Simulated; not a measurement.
System: Ga (space group P2_1/m).

Calculation: plane-wave DFT, no spin polarisation; energies at scaled volumes of the given cell, shape and fractions fixed, counted from the fit's minimum, third-order Birch-Murnaghan fit. All runs: no spin polarisation.

- k mesh: 10×8×7
- occupations: Fermi–Dirac
- smearing width: 0.05 eV
- potentials: built-in PAW

Settings that differ: LDA: density cutoff 1680 eV, wave cutoff 420 eV; r2SCAN: density cutoff 2000 eV, wave cutoff 500 eV; PBE: density cutoff 1680 eV, wave cutoff 420 eV; PBEsol: density cutoff 1680 eV, wave cutoff 420 eV.

Describe the result: the pressure against volume, with one curve for each functional. The cases: LDA; r2SCAN; PBE; PBEsol.

The fitted equilibrium volumes, smallest first, are LDA 17.346, PBEsol 17.985, r2SCAN 18.162, PBE 19.206 Å³/atom. The fitted bulk moduli, smallest first, are PBE 49.4, PBEsol 60.5, r2SCAN 61.0, LDA 65.2 GPa. For LDA, the pressure falls from 0.99 GPa at volume 17.10 Å³/atom to −5.45 GPa at 19.28 Å³/atom, and changes sign near 17.35 Å³/atom. For r2SCAN, the pressure falls from 4.24 GPa at volume 17.10 Å³/atom to −3.15 GPa at 19.28 Å³/atom, and changes sign near 18.17 Å³/atom.

LDA:
| volume (Å³/atom) | pressure (GPa) |
| --- | --- |
| 17.10 | 0.99 |
| 17.46 | −0.44 |
| 17.83 | −1.69 |
| 18.19 | −2.78 |
| 18.55 | −3.78 |
| 18.92 | −4.67 |
| 19.28 | −5.45 |

r2SCAN:
| volume (Å³/atom) | pressure (GPa) |
| --- | --- |
| 17.10 | 4.24 |
| 17.46 | 2.62 |
| 17.83 | 1.18 |
| 18.19 | −0.09 |
| 18.55 | −1.25 |
| 18.92 | −2.27 |
| 19.28 | −3.15 |

PBE:
| volume (Å³/atom) | pressure (GPa) |
| --- | --- |
| 17.10 | 7.61 |
| 17.46 | 5.92 |
| 17.83 | 4.41 |
| 18.19 | 3.05 |
| 18.55 | 1.86 |
| 18.92 | 0.78 |
| 19.28 | −0.21 |

PBEsol:
| volume (Å³/atom) | pressure (GPa) |
| --- | --- |
| 17.10 | 3.45 |
| 17.46 | 1.91 |
| 17.83 | 0.54 |
| 18.19 | −0.68 |
| 18.55 | −1.74 |
| 18.92 | −2.71 |
| 19.28 | −3.59 |

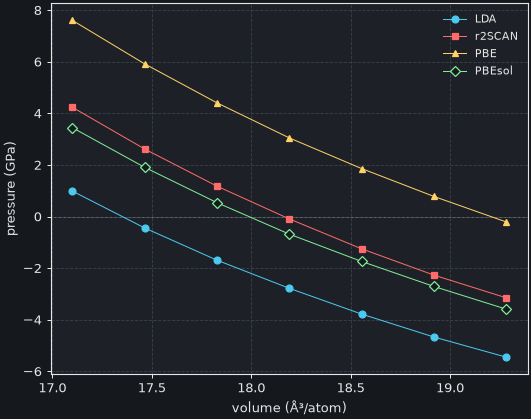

Keep in mind: the fit and the printed pressures may not fully agree, or the minimum may lie near the end of the range (PBE); the atomic fractions, and in a volume scan the shape, are frozen while scaling, which makes layered, chain and framework solids too stiff.

Cost: 32 timed runs behind this (inputs of 2 atoms) took 1.1 to 21 s of wall time each (median 1.6 s), on 2 threads of AMD EPYC 9R45 (Zen 5). For example: PBE single point (7 runs), 1.1 to 2.1 s each; PBEsol single point (7 runs), 1.1 to 1.7 s each; r2SCAN single point (7 runs), 2.2 to 3.7 s each; PBE equation of state, 9.3 s; PBEsol equation of state, 10 s; r2SCAN equation of state, 21 s. This isn't a like-for-like benchmark. The hosts were shared with other jobs. The program was a development build.
